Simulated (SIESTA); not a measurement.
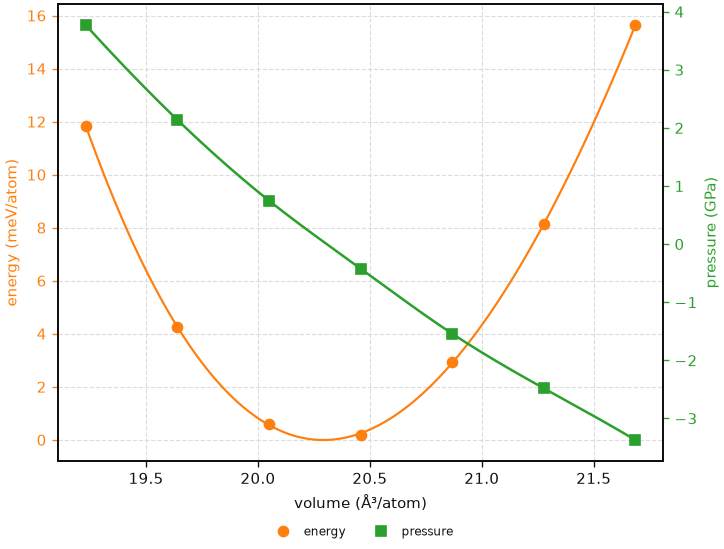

Computed with SIESTA 5.4.2: DFT in numerical atomic orbitals with pseudopotentials, no spin polarisation; energies at scaled volumes of the given cell, shape and fractions fixed, counted from the fit's minimum, third-order Birch-Murnaghan fit. Level: PBEsol.

- k mesh: 8×8×8
- occupations: Fermi–Dirac
- smearing width: 0.05 eV
- potentials: PseudoDojo 0.4 standard, converted to PSML, two zetas on semicore shells
- program settings: basis DZP, mesh cutoff 800 Ry

Structure:
```
Ag Cl
1.0
     0.00000    2.73500    2.73500
     2.73500    0.00000    2.73500
     2.73500    2.73500    0.00000
Ag Cl
1 1
Direct
  0.00000 0.00000 0.00000
  0.50000 0.50000 0.50000
```

Caption: Energy and pressure against volume for AgCl, space group Fm-3m (No. 225).

A third-order Birch–Murnaghan fit gives V0 = 20.29 Å³/atom, B0 = 60.7 GPa and B′ = 5.7. The energy is 11.83 meV/atom at volume 19.23 Å³/atom and 15.64 meV/atom at 21.69 Å³/atom; the lowest computed point is at volume 20.46 Å³/atom (0.19 meV/atom). The pressure falls from 3.77 GPa at volume 19.23 Å³/atom to −3.37 GPa at 21.69 Å³/atom, and changes sign near 20.31 Å³/atom.

Limits of the calculation: mulliken charges mean little with such far-reaching orbitals; short basis over semicore shells.

Timing: the PBEsol equation of state behind this (2 atoms in its input) took 4.4 min (wall time) on one thread of Intel Xeon Platinum 8259CL (Skylake/Cascade Lake). The host was shared with other jobs.
